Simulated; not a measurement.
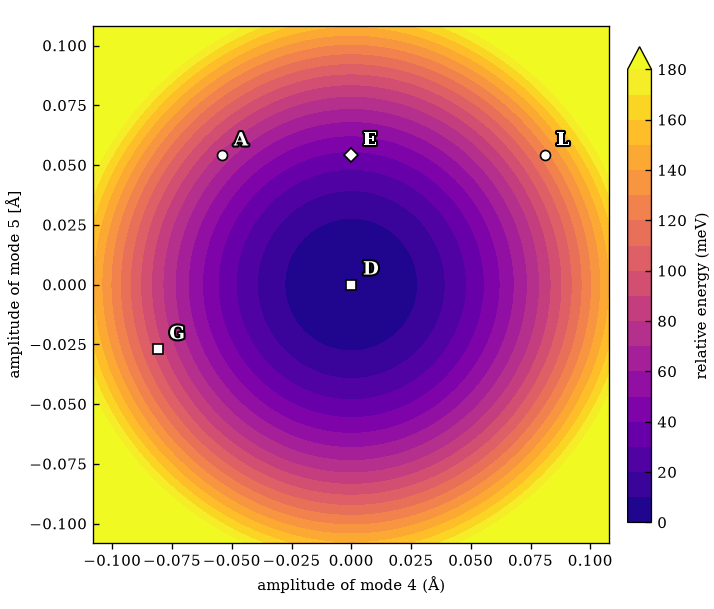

Al₂Cu (Fm-3m, No. 225; 3 atoms in the cell). The energy is mapped over two normal modes frozen in (zone-centre modes of the 3-atom cell of this scan). Coordinates scanned: (1) amplitude of mode 4 (265 cm⁻¹), largest displacement; (2) amplitude of mode 5 (265 cm⁻¹), largest displacement. Nothing is relaxed (the cell and all other modes fixed). The scan uses a 9 × 9 grid; 15 points were computed and 66 follow by symmetry. Points are written as (first, second). Energies are in meV per cell, from the lowest grid point. These are results of an electronic-structure code, DFT PBEsol, scalar-relativistic, plane waves, PAW, not measurements. Settings: cutoff 520 eV, k-mesh 14×14×14, gaussian smearing 0.15 eV, no spin polarisation.

The picture shows filled contours, one colour for all values above the top of the scale, lettered points. Between grid points the surface is interpolated.

**What kind of point is each of A, D, E, G, L: minimum, saddle, maximum or slope?**

A: on a slope; D: minimum; E: on a slope; G: on a slope; L: on a slope. (In these two coordinates alone; a stationary point may lie a little off the grid point.)

**Rank the lettered points by energy, lowest first.**

D (0 meV), E (38 meV), A (76 meV), G (95 meV), L (125 meV).

PAW datasets: the set soft_1.

Timing: the run behind this (3 atoms in its input) needed 15 min of wall time on 2 threads of Arm Neoverse N1. Launch command: `dft run input.yaml --threads 2 --pin off --max-ram 4096MiB --backend cpu --events-out ev --progress --plain --runs-dir out`. The host was shared, and the program was a development build.
